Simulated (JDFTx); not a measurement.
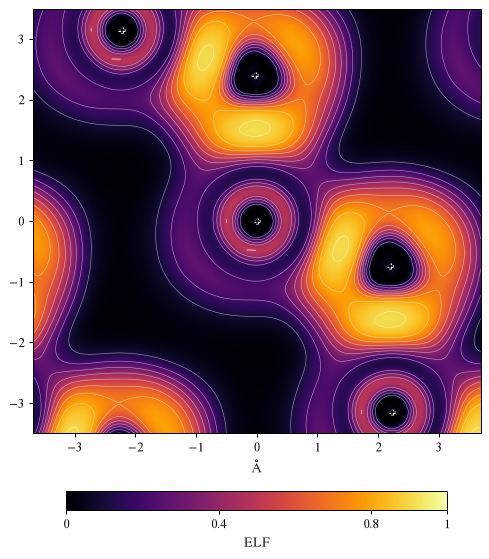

The electron localisation function on a plane through atoms (crosses mark nuclei in the plane).

Theory: Kohn-Sham DFT of a periodic cell, PBE, PseudoDojo-SR-PBE-0.5-standard (JDFTx 1.7.0 (patched build)).

Candidates:
A. GaP, a = 6.68 Å, b = 3.85 Å, c = 3.85 Å, α = 90.00°, β = 125.26°, γ = 90.00°. Space group P1; changed on purpose from its base cell (atoms moved at random by about 0.05 A); not relaxed (largest force 0.6 eV/Å); computed pressure about 3 GPa in this cell.
B. Hg, a = 3.73 Å, b = 3.73 Å, c = 3.81 Å, α = 90.00°, β = 90.00°, γ = 90.00°. Space group I4/mmm; a cell that goes back to a database of computed crystals (as listed there, or changed since), not necessarily the ambient phase.
C. ZrN, a = 4.57 Å, b = 4.57 Å, c = 4.57 Å, α = 90.00°, β = 90.00°, γ = 90.00°. Space group Fm-3m; computed pressure about 5 GPa in this cell.

Q: Which candidate gave the map?

A: Candidate A: GaP on the (010) plane of the standardised cell, which holds Ga and P. Ga–P (2.31 Å): the ELF peaks at about 0.90 in the valence shell of P, 0.9 Å from its nucleus, and is about 0.75 at the midpoint. Ga–P (2.40 Å): the ELF peaks at about 0.90 in the valence shell of P, 0.9 Å from its nucleus, and is about 0.75 at the midpoint.

Wall times: PBE equation of state (2 runs), 47 to 52 s each on one thread of Arm Neoverse V1; PBE single point (2 atoms), 12 min on one thread of Arm Neoverse V2. Launch command of the longest: `jdftx -c 1 -i GaP.in -o GaP.out`. Each time covers all that its run computed. The hosts were shared, so the times are rough.
